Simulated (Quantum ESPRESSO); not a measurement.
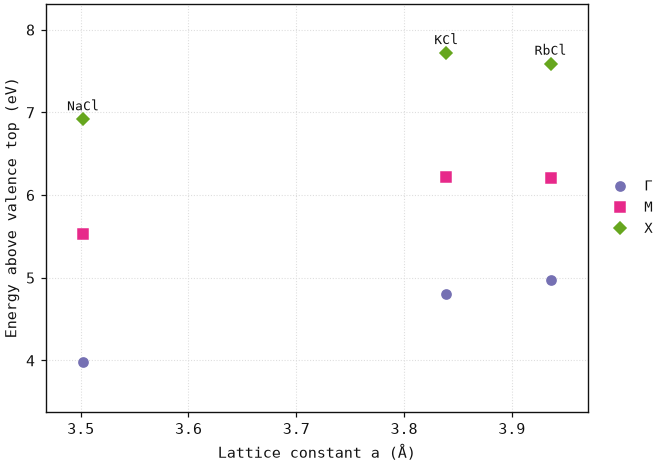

Lowest conduction level at each named k point, counted from the valence-band top at M, for three CsCl-type crystals against the lattice constant, each in its database cell. All by Quantum ESPRESSO with PBE, without spin-orbit coupling, no moments; potentials: SSSP 1.3 efficiency PBE (NaCl); SG15 PBE 1.2 (KCl); PseudoDojo 0.5 SR PBE standard (RbCl).

How does the value at Γ change from Na to Rb?

NaCl 3.98, KCl 4.80 and RbCl 4.97 eV: it rises at each step to the heavier element.

With the valence top at M, which of these have their lowest conduction level there too?

Not one of them; NaCl has it at Γ, KCl has it at Γ and RbCl has it at Γ.

```
compound  a (Å)  k mesh  Γ (eV)  M (eV)  X (eV)
    NaCl  3.502   8×8×8    3.98    5.53    6.91
     KCl  3.839   6×6×6    4.80    6.22    7.72
    RbCl  3.936   6×6×6    4.97    6.21    7.59
```

LDA, GGA and most meta-GGA functionals understate gaps. The usual form of NaCl is rocksalt. KCl: this potential file gives levels or pressures that part from those of other sets. The usual form of KCl is rocksalt. The usual form of RbCl is rocksalt. The cells are as the databases list them, so they lie at different pressures for this functional.

Cost: 3 timed runs behind this (PBE single point; inputs of 2 atoms) needed 11 to 35 s of wall time each, on 1 to 4 threads or MPI ranks of various AMD EPYC, Arm Neoverse and Intel Xeon processors. Launch command of the longest: `OMP_NUM_THREADS=2 pw.x -in pw.in > pw.out`. The hosts were shared with other jobs. Quantum ESPRESSO was version 7.5.
